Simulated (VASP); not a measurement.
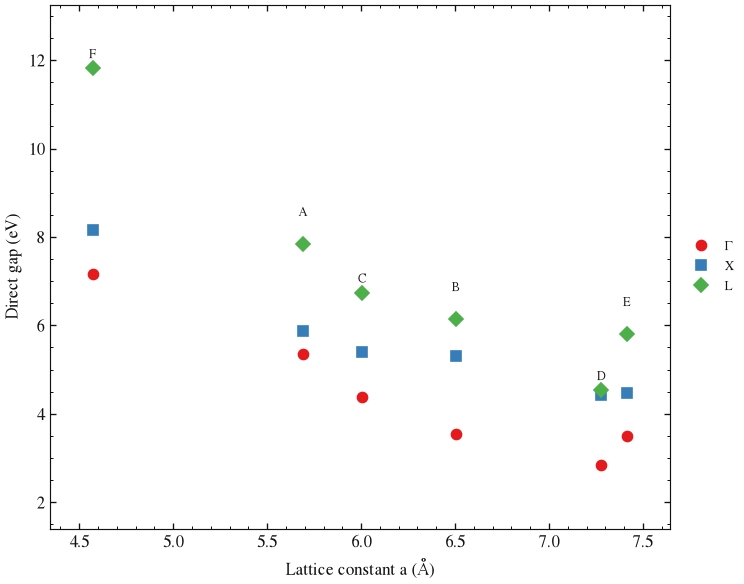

Direct gap at each named k point, for six antifluorite-type crystals against the lattice constant, each in its database cell. All by VASP with HSE06, without spin-orbit coupling, no moments; potentials: VASP PAW PBE potentials, release 64 (Li_sv, O); VASP PAW PBE potentials, release 64 (Li_sv, S); VASP PAW PBE potentials, release 54 (Se, Li_sv); VASP PAW PBE potentials, release 64 (Na_pv, S); VASP PAW PBE potentials, release 64 (Na_pv, Te); VASP PAW PBE potentials, release 64 (K_sv, S).

Which letter is which compound? They are Li₂O, Na₂Te, K₂S, Na₂S, Li₂S and Li₂Se.

A is Li₂S; B is Na₂S; C is Li₂Se; D is Na₂Te; E is K₂S; F is Li₂O.

Does the value at Γ follow the lattice constant?

Closely: it falls by about 1.4 eV per Å (correlation −0.95). More than one element changes from compound to compound, so size isn't the only cause. The lowest value is 2.84 eV (Na₂Te) and the highest 7.16 eV (Li₂O).

| compound | a (Å) | k mesh | Γ (eV) | X (eV) | L (eV) | smallest gap found (eV) |
| --- | --- | --- | --- | --- | --- | --- |
| Li₂O | 4.573 | 4×4×4 | 7.16 | 8.16 | 11.82 | 6.64 |
| Li₂S | 5.691 | 4×4×4 | 5.35 | 5.87 | 7.84 | 4.33 |
| Li₂Se | 6.005 | 4×4×4 | 4.38 | 5.40 | 6.74 | 3.85 |
| Na₂S | 6.503 | 4×4×4 | 3.55 | 5.32 | 6.13 | 3.55 |
| Na₂Te | 7.278 | 4×4×4 | 2.84 | 4.42 | 4.54 | 2.83 |
| K₂S | 7.414 | 4×4×4 | 3.50 | 4.46 | 5.80 | 3.32 |

The PAW data sets were made with another functional. Spin-orbit coupling is left out, which matters for Te and Se. Li₂O, Li₂S and Li₂Se: the k mesh is coarse, so the values aren't converged, least of all with exact exchange. Li₂O, Li₂S and Na₂Te: the cell was derived from a database entry in an earlier step, so it needn't be the measured one. Na₂S, Na₂Te and K₂S: the k mesh is thin for exact exchange. Na₂S: the cell comes from a database of computed structures, and whether it is the stable form of this composition wasn't checked. The cell was derived from a database entry in an earlier step, so it needn't be the measured one. K₂S: the cell is a database's computed one. The cells aren't all at rest for this functional, so they lie at different pressures. In Li₂O, Li₂S, Li₂Se and K₂S the smallest gap is indirect or lies off these points.

Time and hardware: 6 timed runs behind this (inputs of 3 atoms) needed 60 s to 31 min of wall time each (median 2.1 min), on one MPI rank of various AMD EPYC and Intel Xeon processors. The hosts were shared with other jobs, which can slow a run.
